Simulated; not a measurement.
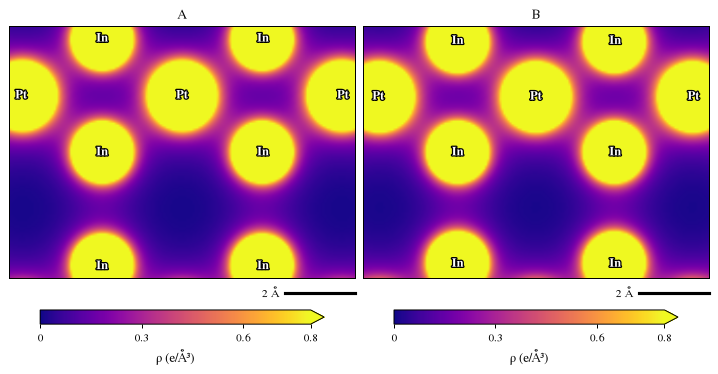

In₂Pt. The valence electron density of two cells that differ in size, on the (101̄) plane of each (indices in the axes of the calculation cell), at one length scale and on one colour scale; one has 21.3 and the other 22.6 Å³ an atom.

Theory: DFT PBE, scalar-relativistic, plane waves, PAW.

In a PAW calculation such maps are meaningful between the atoms, not at the nuclei.

### Which panel shows the smaller cell, and what does the compression change?

Panel B is the smaller cell, by 6 % in volume. From the larger cell to the smaller, In–Pt goes from 2.80 to 2.75 Å, and the density at its midpoint from 0.33 to 0.36 e/Å³; the pressure goes from 0.0 to 7 GPa.

Time and hardware: of two timed runs behind this (inputs of 3 atoms), the shorter needed 6.7 s of wall time and the longer 37 s, on one thread of Arm Neoverse V2. The hosts were shared, so the times are rough. The program was a development build.
